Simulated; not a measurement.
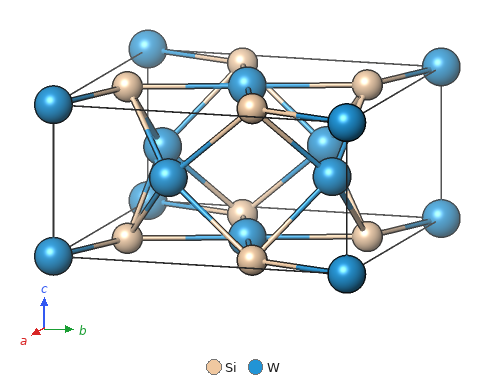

Ball-and-stick representation of a periodic structure, projected slightly off an axis. One conventional unit cell is framed, with atoms on its boundary repeated. Cell: a = 6.62 Å, b = 6.62 Å, c = 3.32 Å, α = 90.00°, β = 90.00°, γ = 90.00°.

It goes back to a structure listed in the Materials Project. Earlier steps of the study may have refined or changed the cell and positions. It was run through an electronic-structure code as a DFT input.

Question: Describe the arrangement of the atoms.

Answer: Its composition is Si₂W₃. It is primitive tetragonal, space group P4/mbm (No. 127). Counting shared atoms by their share gives 4 Si, 6 W, or 10 atoms. Each Si has eight W and one Si (about 2.6 Å to W, 2.5 Å to Si). W takes two kinds of site: 2a with four Si in a square planar arrangement at about 2.6 Å; 4h with six Si at about 2.5 Å. Some metal-metal contacts may not be counted. The bonds build a three-dimensional framework.

Level of theory and settings: unnamed code, DFT PBE, scalar-relativistic, plane waves, PAW, plane waves up to 420 eV, a 6×6×12 mesh of k-points, Gaussian smearing of 0.1 eV, no spin polarisation.

Question: What does the calculation say: metal or gapped?

Answer: No gap: in this calculation bands cross the Fermi level.

Question: What does a Bader analysis give?

Answer: Si -0.37 e; W +0.22 to +0.26 e.

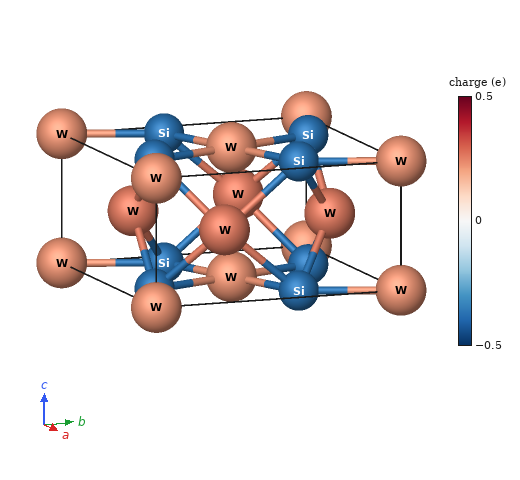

The atoms coloured by those charges. The run's cell of 10 atoms is drawn.

Question: Is the structure in equilibrium?

Answer: Yes. All forces vanish to within 0.01 eV/Å. The pressure is 0.0 GPa, close to zero.

The PBE single point behind this (10 atoms in its input) took 5.1 min of wall time on one thread of Intel Xeon Platinum 8259CL (Skylake/Cascade Lake), with a peak memory of 1.1 GiB. Launch command: `dft run input.yaml --threads 1 --pin off --max-ram 2560MiB --backend cpu --events-out ev --progress --plain --runs-dir out`. The host was shared, and the program was a development build.
